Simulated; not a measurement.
**Run report: Ti, geometry relaxation (part 1 of 3)**

The run: geometry relaxation of Ti (3 atoms in the cell). Method and program: DFT PBEsol, scalar-relativistic, plane waves, PAW, no spin polarisation.

The structure derives from a Materials Project entry. It belongs to a series of runs on one base structure; here: atom 2 moved 1.20 A; relaxed back. Figures and captions count atoms from 1; the log counts them from 0 in places.

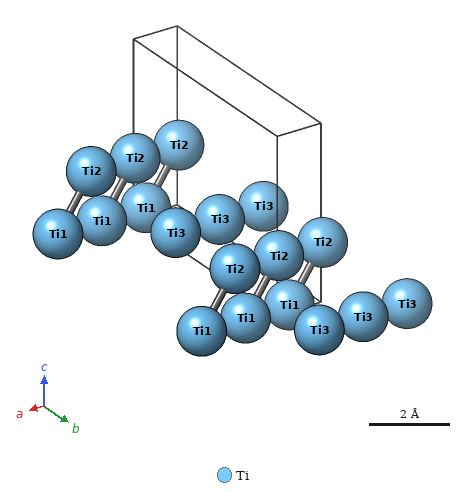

The structure as given in the input (ball-and-stick view of the cell of the calculation, set on other vectors, repeated 3 × 2 × 1, seen slightly off an axis; atoms are numbered from 1 in the order of the input). An atom can appear more than once, as a periodic image.

Summary

```csv
quantity,value
outcome,converged
space group (tolerance 0.01 Å),P1 (1) → P6/mmm (191)
electrons treated,36
free energy,−7421.7482 eV
Fermi energy,13.978 eV
gap on the k-point mesh,none (metallic)
pressure,0.00 GPa
final volume,49.41 Å³
largest force (length of the vector) at the end,under 0.001 eV/Å
final cell,"a = 4.515 Å, b = 4.514 Å, c = 2.800 Å, α = 90.00°, β = 90.00°, γ = 120.00°"
hardware,"2 threads of Arm Neoverse V2, 24 GiB of memory available, shared host"
wall time,12 min (CPU time 24 min)
peak memory,1.1 GiB
```

Input file
```yaml
crystal:
  lattice:
    - [4.5152900669, 0.0, 0.0]
    - [-2.2576450334, 3.9103559034, 0.0]
    - [0.0, 0.0, 2.7987936539]
  atoms:
    - { symbol: Ti, position: [-0.0884210043, -0.06539113, 0.0632176179] }
    - { symbol: Ti, position: [0.5101753419, 0.7974489267, 0.3735647642] }
    - { symbol: Ti, position: [0.5782456624, 0.2679422033, 0.5632176179] }
basis:
  ecutwfc: 420
kpoints:
  mp_grid: { grid: [12, 12, 12] }
hamiltonian:
  xc: pbesol
scf:
  occupations: { method: gaussian, width: 0.15 }
output:
  forces: true
  stress: true
  eigenvalues: true
relax:
  adjacent_minimum: "off"
  f_tol: 0.01
  max_steps: 80
  cell: { stress_tol: 0.1 }
```

Command:
```bash
dft run input.yaml --threads 2 --pin off --max-ram 5120MiB --backend cpu --events-out ev --progress --plain --runs-dir out
```

Output
```
Engine: dft, aarch64-unknown-linux-gnu
Pseudopotentials: kind: paw
Pseudopotential: Ti, paw, valence charge 12, recommended cutoff 420 eV (normal), Ti.paw
Functional definition: PBEsol
  exchange = pbesol_x
  correlation = pbesol_c
Crystal: 3 atoms, lattice volume = 49.417 Å³
Basis set: ecut = 420 eV, 951 PW (Γ), exchange–correlation on 64×64×40 points (8 copies of the dense FFT grid, shifted against one another)
Bands: 22, of which v1, the nominal top of the filled ones, is band 18 counted from 1 (17 counted from 0)
Symmetry: 1 space group operations
Space group: P1 (ITA 1), of the structure as read, at distance tolerance 3.7e-5 Å
k-points: 868 of 1728 (time reversal used)
Non-local potential: Ti, projectors of the file, l = 0: 3, l = 1: 2, l = 2: 3, l = 3: 1
PAW form: soft (Blöchl's): semilocal exchange-correlation on the pseudo side does not see the compensation charge
PAW frozen core: Ti, regenerated for the run's functional, and the local potential with it (the file was generated under x = pbe(κ = 0.804, μ = 0.2195149727645171), c = pbe(β = 0.06672455060314922))
PAW one-centre angular grid: Ti, 590 points (default); XC on 64 Gauss nodes
Initial density: superposition of atomic densities (neutral atoms: chi_scale 0, normalization atom), corrected by the library's trained network
Initial wavefunctions: pseudopotential atomic-orbital guess
Functional: x = pbesol(κ = 0.804, μ = 0.12345679012345678), c = pbesol(β = 0.046)
SCF iter   1: F=—  HF=-7418.837754 eV  |F-HF|=—  |Δ(HF+E_count)|=         —  Δρ=2.45e-2  dr2=2.12e-1  ethr=1.77e-3  ⟨swp⟩=4.0  Hψ=75161  notcnv=0
preconditioner: auto → none  [metal: Δε(μ)=0.001 eV  Ē_g=3.122 eV  σ=0.150 eV  W_gap=0.01  n_scr=8 (ndim 8)  ℏωp=18.3 eV  f_vac=0.000  D(μ)=1.68/eV (n_scr^D=8)  sad-step TF]
SCF iter   2: F=—  HF=-7418.778841 eV  |F-HF|=—  |Δ(HF+E_count)|=   5.89e-2  Δρ=1.17e-2  dr2=5.47e-2  ethr=5.88e-4  ⟨swp⟩=2.7  Hψ=35019  notcnv=0
SCF iter   3: F=—  HF=-7418.764504 eV  |F-HF|=—  |Δ(HF+E_count)|=   1.43e-2  Δρ=1.81e-3  dr2=2.30e-3  ethr=1.52e-4  ⟨swp⟩=2.1  Hψ=30442  notcnv=0
SCF iter   4: F=—  HF=-7418.764321 eV  |F-HF|=—  |Δ(HF+E_count)|=   1.83e-4  Δρ=1.07e-3  dr2=9.96e-4  ethr=6.38e-6  ⟨swp⟩=2.0  Hψ=28416  notcnv=0
SCF iter   5: F=—  HF=-7418.764179 eV  |F-HF|=—  |Δ(HF+E_count)|=   1.42e-4  Δρ=3.04e-4  dr2=8.17e-5  ethr=2.77e-6  ⟨swp⟩=2.0  Hψ=23953  notcnv=0
SCF iter   6: F=—  HF=-7418.764181 eV  |F-HF|=—  |Δ(HF+E_count)|=   1.85e-6  Δρ=1.09e-4  dr2=8.85e-6  ethr=2.27e-7  ⟨swp⟩=2.0  Hψ=24408  notcnv=0
SCF iter   7: F=—  HF=-7418.764181 eV  |F-HF|=—  |Δ(HF+E_count)|=   2.96e-7  Δρ=1.81e-5  dr2=1.93e-7  ethr=2.46e-8  ⟨swp⟩=2.0  Hψ=23803  notcnv=0
SCF iter   8: F=-7418.764181 eV  HF=-7418.764181 eV  |F-HF|=1.58e-8  |Δ(HF+E_count)|=   2.80e-8  Δρ=5.30e-6  dr2=2.34e-8  ethr=2.78e-10  ⟨swp⟩=4.6  Hψ=70655  notcnv=0
SCF 1 converged in 8 iterations: F = -7418.764181 eV  dr2 = 2.34e-8
  greatest PAW one-centre occupation: 0.999 electrons in one spin orbital (limit 2), on the Ti atom at site 2 (counted from 0), in its partial waves of l = 0
relax step   1: F+E_penalty+E_count = -7418.76418059 eV  Δ(F+E_penalty+E_count) = +0.000e0 eV  max|allowed force component| = 5.868e0 eV/Å  Δτ_max = 0.0000 Å  P = +16.501 GPa  Ω = 49.417 Å³  (8 SCF iters, dr2 threshold 1.00e-7 eV, accepted)
Crystal: 3 atoms, lattice volume = 48.832 Å³
Basis set: ecut = 420 eV, 949 PW (Γ), exchange–correlation on 64×64×40 points (8 copies of the dense FFT grid, shifted against one another)
Initial density: handed on by an earlier stage of this run
Initial wavefunctions: those handed on with the density
SCF iter   1: F=—  HF=-7420.255160 eV  |F-HF|=—  |Δ(HF+E_count)|=         —  Δρ=4.52e-2  dr2=1.88e0  ethr=3.10e-3  ⟨swp⟩=7.1  Hψ=104116  notcnv=0
preconditioner: auto → none  [metal: Δε(μ)=0.003 eV  Ē_g=2.922 eV  σ=0.150 eV  W_gap=0.01  n_scr=8 (ndim 8)  ℏωp=18.4 eV  f_vac=0.000  D(μ)=1.91/eV (n_scr^D=8)]
SCF iter   2: F=—  HF=-7420.007835 eV  |F-HF|=—  |Δ(HF+E_count)|=   2.47e-1  Δρ=1.37e-2  dr2=1.05e-1  ethr=3.10e-3  ⟨swp⟩=2.0  Hψ=34475  notcnv=0
SCF iter   3: F=—  HF=-7419.996184 eV  |F-HF|=—  |Δ(HF+E_count)|=   1.17e-2  Δρ=4.82e-3  dr2=1.06e-2  ethr=2.93e-4  ⟨swp⟩=2.0  Hψ=27989  notcnv=0
SCF iter   4: F=—  HF=-7419.995105 eV  |F-HF|=—  |Δ(HF+E_count)|=   1.08e-3  Δρ=1.61e-3  dr2=5.03e-4  ethr=2.94e-5  ⟨swp⟩=2.0  Hψ=24353  notcnv=0
SCF iter   5: F=—  HF=-7419.995183 eV  |F-HF|=—  |Δ(HF+E_count)|=   7.76e-5  Δρ=3.95e-4  dr2=3.08e-5  ethr=1.40e-6  ⟨swp⟩=2.3  Hψ=26883  notcnv=0
SCF iter   6: F=—  HF=-7419.995201 eV  |F-HF|=—  |Δ(HF+E_count)|=   1.75e-5  Δρ=7.66e-5  dr2=2.09e-6  ethr=8.55e-8  ⟨swp⟩=2.1  Hψ=30213  notcnv=0
SCF iter   7: F=-7419.995200 eV  HF=-7419.995201 eV  |F-HF|=1.17e-7  |Δ(HF+E_count)|=   5.51e-8  Δρ=1.89e-5  dr2=1.68e-7  ethr=8.33e-10  ⟨swp⟩=5.6  Hψ=90107  notcnv=0
SCF 2 converged in 7 iterations: F = -7419.995200 eV  dr2 = 1.68e-7
relax step   2: F+E_penalty+E_count = -7419.99520047 eV  Δ(F+E_penalty+E_count) = -1.231e0 eV  max|allowed force component| = 2.493e0 eV/Å  Δτ_max = 0.1945 Å  P = +8.475 GPa  Ω = 48.832 Å³  energy of the carried Pulay correction = +1.514e-4 eV  (7 SCF iters, dr2 threshold 3.00e-7 eV, accepted)
Crystal: 3 atoms, lattice volume = 47.976 Å³
Basis set: ecut = 420 eV, 933 PW (Γ), exchange–correlation on 64×64×40 points (8 copies of the dense FFT grid, shifted against one another)
iter 1 solved again at ethr=2.08e-3 eV; its pass at ethr=3.10e-3 eV (dr2=7.48e-1 eV) is discarded
SCF iter   1: F=—  HF=-7420.846539 eV  |F-HF|=—  |Δ(HF+E_count)|=         —  Δρ=3.10e-2  dr2=7.51e-1  ethr=2.08e-3  ⟨swp⟩=1.0  Hψ=126147  notcnv=0
preconditioner: auto → none  [metal: Δε(μ)=0.002 eV  Ē_g=2.750 eV  σ=0.150 eV  W_gap=0.01  n_scr=8 (ndim 8)  ℏωp=18.6 eV  f_vac=0.000  D(μ)=3.78/eV (n_scr^D=44)]
SCF iter   2: F=—  HF=-7420.724254 eV  |F-HF|=—  |Δ(HF+E_count)|=   1.22e-1  Δρ=9.13e-3  dr2=3.68e-2  ethr=2.08e-3  ⟨swp⟩=2.1  Hψ=27973  notcnv=0
SCF iter   3: F=—  HF=-7420.718683 eV  |F-HF|=—  |Δ(HF+E_count)|=   5.57e-3  Δρ=3.82e-3  dr2=4.93e-3  ethr=1.02e-4  ⟨swp⟩=2.0  Hψ=29026  notcnv=0
SCF iter   4: F=—  HF=-7420.718567 eV  |F-HF|=—  |Δ(HF+E_count)|=   1.16e-4  Δρ=1.16e-3  dr2=3.04e-4  ethr=1.37e-5  ⟨swp⟩=2.0  Hψ=24382  notcnv=0
SCF iter   5: F=—  HF=-7420.718612 eV  |F-HF|=—  |Δ(HF+E_count)|=   4.50e-5  Δρ=3.39e-4  dr2=4.95e-5  ethr=8.46e-7  ⟨swp⟩=2.5  Hψ=31512  notcnv=0
SCF iter   6: F=—  HF=-7420.718619 eV  |F-HF|=—  |Δ(HF+E_count)|=   7.41e-6  Δρ=7.58e-5  dr2=1.15e-6  ethr=1.38e-7  ⟨swp⟩=2.1  Hψ=25605  notcnv=0
SCF iter   7: F=-7420.718620 eV  HF=-7420.718620 eV  |F-HF|=1.04e-7  |Δ(HF+E_count)|=   3.15e-7  Δρ=1.77e-5  dr2=1.61e-7  ethr=8.33e-10  ⟨swp⟩=5.7  Hψ=93764  notcnv=0
SCF 3 converged in 7 iterations: F = -7420.718620 eV  dr2 = 1.61e-7
relax step   3: F+E_penalty+E_count = -7420.71861962 eV  Δ(F+E_penalty+E_count) = -7.234e-1 eV  max|allowed force component| = 1.813e0 eV/Å  Δτ_max = 0.1800 Å  P = +6.384 GPa  Ω = 47.976 Å³  energy of the carried Pulay correction = +3.761e-4 eV  (7 SCF iters, dr2 threshold 3.00e-7 eV, accepted)
Crystal: 3 atoms, lattice volume = 49.915 Å³
Basis set: ecut = 420 eV, 981 PW (Γ), exchange–correlation on 64×64×40 points (8 copies of the dense FFT grid, shifted against one another)
SCF iter   1: F=—  HF=-7421.567345 eV  |F-HF|=—  |Δ(HF+E_count)|=         —  Δρ=4.65e-2  dr2=2.24e0  ethr=3.10e-3  ⟨swp⟩=8.2  Hψ=112889  notcnv=0
preconditioner: auto → none  [metal: Δε(μ)=0.001 eV  Ē_g=2.520 eV  σ=0.150 eV  W_gap=0.00  n_scr=8 (ndim 8)  ℏωp=18.2 eV  f_vac=0.000  D(μ)=6.04/eV (n_scr^D=86)]
SCF iter   2: F=—  HF=-7421.307904 eV  |F-HF|=—  |Δ(HF+E_count)|=   2.59e-1  Δρ=1.39e-2  dr2=1.61e-1  ethr=3.10e-3  ⟨swp⟩=2.0  Hψ=34728  notcnv=0
SCF iter   3: F=—  HF=-7421.271320 eV  |F-HF|=—  |Δ(HF+E_count)|=   3.66e-2  Δρ=6.18e-3  dr2=2.50e-2  ethr=4.46e-4  ⟨swp⟩=2.2  Hψ=30222  notcnv=0
SCF iter   4: F=—  HF=-7421.269786 eV  |F-HF|=—  |Δ(HF+E_count)|=   1.53e-3  Δρ=2.66e-3  dr2=4.51e-3  ethr=6.94e-5  ⟨swp⟩=1.0  Hψ=19116  notcnv=0
SCF iter   5: F=—  HF=-7421.269677 eV  |F-HF|=—  |Δ(HF+E_count)|=   1.09e-4  Δρ=6.43e-4  dr2=2.52e-4  ethr=1.25e-5  ⟨swp⟩=2.0  Hψ=22075  notcnv=0
SCF iter   6: F=—  HF=-7421.269668 eV  |F-HF|=—  |Δ(HF+E_count)|=   8.53e-6  Δρ=1.21e-4  dr2=3.02e-6  ethr=7.00e-7  ⟨swp⟩=2.0  Hψ=24510  notcnv=0
SCF iter   7: F=—  HF=-7421.269670 eV  |F-HF|=—  |Δ(HF+E_count)|=   1.19e-6  Δρ=3.18e-5  dr2=4.42e-7  ethr=8.33e-10  ⟨swp⟩=6.9  Hψ=98208  notcnv=0
SCF iter   8: F=-7421.269670 eV  HF=-7421.269670 eV  |F-HF|=4.29e-8  |Δ(HF+E_count)|=   7.81e-9  Δρ=1.00e-5  dr2=6.02e-8  ethr=8.33e-10  ⟨swp⟩=4.1  Hψ=68656  notcnv=0
SCF 4 converged in 8 iterations: F = -7421.269670 eV  dr2 = 6.02e-8
relax step   4: F+E_penalty+E_count = -7421.26966958 eV  Δ(F+E_penalty+E_count) = -5.510e-1 eV  max|allowed force component| = 6.509e-1 eV/Å  Δτ_max = 0.2000 Å  P = -0.121 GPa  Ω = 49.915 Å³  energy of the carried Pulay correction = -1.275e-4 eV  (8 SCF iters, dr2 threshold 3.00e-7 eV, accepted)
Crystal: 3 atoms, lattice volume = 49.395 Å³
Basis set: ecut = 420 eV, 971 PW (Γ), exchange–correlation on 64×64×40 points (8 copies of the dense FFT grid, shifted against one another)
iter 1 solved again at ethr=2.04e-3 eV; its pass at ethr=3.10e-3 eV (dr2=7.33e-1 eV) is discarded
SCF iter   1: F=—  HF=-7421.606877 eV  |F-HF|=—  |Δ(HF+E_count)|=         —  Δρ=2.69e-2  dr2=7.34e-1  ethr=2.04e-3  ⟨swp⟩=1.0  Hψ=128711  notcnv=0
preconditioner: auto → none  [metal: Δε(μ)=0.001 eV  Ē_g=2.500 eV  σ=0.150 eV  W_gap=0.00  n_scr=8 (ndim 8)  ℏωp=18.3 eV  f_vac=0.000  D(μ)=5.78/eV (n_scr^D=72)]
SCF iter   2: F=—  HF=-7421.465665 eV  |F-HF|=—  |Δ(HF+E_count)|=   1.41e-1  Δρ=9.40e-3  dr2=7.86e-2  ethr=2.04e-3  ⟨swp⟩=2.1  Hψ=27940  notcnv=0
SCF iter   3: F=—  HF=-7421.443484 eV  |F-HF|=—  |Δ(HF+E_count)|=   2.22e-2  Δρ=3.65e-3  dr2=4.79e-3  ethr=2.18e-4  ⟨swp⟩=2.1  Hψ=28824  notcnv=0
SCF iter   4: F=—  HF=-7421.442988 eV  |F-HF|=—  |Δ(HF+E_count)|=   4.97e-4  Δρ=1.10e-3  dr2=2.61e-4  ethr=1.33e-5  ⟨swp⟩=1.8  Hψ=21953  notcnv=0
SCF iter   5: F=—  HF=-7421.443020 eV  |F-HF|=—  |Δ(HF+E_count)|=   3.19e-5  Δρ=2.73e-4  dr2=6.52e-5  ethr=7.24e-7  ⟨swp⟩=2.1  Hψ=25266  notcnv=0
SCF iter   6: F=—  HF=-7421.443007 eV  |F-HF|=—  |Δ(HF+E_count)|=   1.29e-5  Δρ=5.95e-5  dr2=1.13e-6  ethr=1.81e-7  ⟨swp⟩=2.0  Hψ=24782  notcnv=0
SCF iter   7: F=-7421.443007 eV  HF=-7421.443007 eV  |F-HF|=3.77e-9  |Δ(HF+E_count)|=   3.07e-8  Δρ=1.50e-5  dr2=4.70e-8  ethr=8.33e-10  ⟨swp⟩=5.6  Hψ=91789  notcnv=0
SCF 5 converged in 7 iterations: F = -7421.443007 eV  dr2 = 4.70e-8
relax step   5: F+E_penalty+E_count = -7421.44300684 eV  Δ(F+E_penalty+E_count) = -1.733e-1 eV  max|allowed force component| = 3.762e-1 eV/Å  Δτ_max = 0.2000 Å  P = +0.697 GPa  Ω = 49.395 Å³  energy of the carried Pulay correction = +5.451e-6 eV  (7 SCF iters, dr2 threshold 3.00e-7 eV, accepted)
Crystal: 3 atoms, lattice volume = 49.501 Å³
Basis set: ecut = 420 eV, 977 PW (Γ), exchange–correlation on 64×64×40 points (8 copies of the dense FFT grid, shifted against one another)
iter 1 solved again at ethr=7.58e-4 eV; its pass at ethr=3.10e-3 eV (dr2=2.73e-1 eV) is discarded
SCF iter   1: F=—  HF=-7421.600503 eV  |F-HF|=—  |Δ(HF+E_count)|=         —  Δρ=1.87e-2  dr2=2.73e-1  ethr=7.58e-4  ⟨swp⟩=1.0  Hψ=134015  notcnv=0
preconditioner: auto → none  [metal: Δε(μ)=0.003 eV  Ē_g=2.536 eV  σ=0.150 eV  W_gap=0.01  n_scr=8 (ndim 8)  ℏωp=18.3 eV  f_vac=0.000  D(μ)=3.71/eV (n_scr^D=42)]
SCF iter   2: F=—  HF=-7421.534340 eV  |F-HF|=—  |Δ(HF+E_count)|=   6.62e-2  Δρ=6.71e-3  dr2=3.04e-2  ethr=7.58e-4  ⟨swp⟩=2.0  Hψ=28026  notcnv=0
SCF iter   3: F=—  HF=-7421.527731 eV  |F-HF|=—  |Δ(HF+E_count)|=   6.61e-3  Δρ=3.01e-3  dr2=2.72e-3  ethr=8.44e-5  ⟨swp⟩=2.3  Hψ=28314  notcnv=0
SCF iter   4: F=—  HF=-7421.527548 eV  |F-HF|=—  |Δ(HF+E_count)|=   1.83e-4  Δρ=9.54e-4  dr2=2.25e-4  ethr=7.56e-6  ⟨swp⟩=2.2  Hψ=23518  notcnv=0
SCF iter   5: F=—  HF=-7421.527567 eV  |F-HF|=—  |Δ(HF+E_count)|=   1.90e-5  Δρ=2.56e-4  dr2=3.86e-5  ethr=6.25e-7  ⟨swp⟩=2.6  Hψ=30310  notcnv=0
SCF iter   6: F=—  HF=-7421.527561 eV  |F-HF|=—  |Δ(HF+E_count)|=   5.97e-6  Δρ=5.51e-5  dr2=4.29e-7  ethr=1.07e-7  ⟨swp⟩=2.0  Hψ=24920  notcnv=0
SCF iter   7: F=-7421.527561 eV  HF=-7421.527561 eV  |F-HF|=2.77e-9  |Δ(HF+E_count)|=   2.06e-7  Δρ=1.20e-5  dr2=2.94e-8  ethr=8.33e-10  ⟨swp⟩=5.1  Hψ=85982  notcnv=0
SCF 6 converged in 7 iterations: F = -7421.527561 eV  dr2 = 2.94e-8
relax step   6: F+E_penalty+E_count = -7421.52756108 eV  Δ(F+E_penalty+E_count) = -8.455e-2 eV  max|allowed force component| = 5.432e-1 eV/Å  Δτ_max = 0.1904 Å  P = +1.072 GPa  Ω = 49.501 Å³  energy of the carried Pulay correction = -2.173e-5 eV  (7 SCF iters, dr2 threshold 3.00e-7 eV, accepted)
```
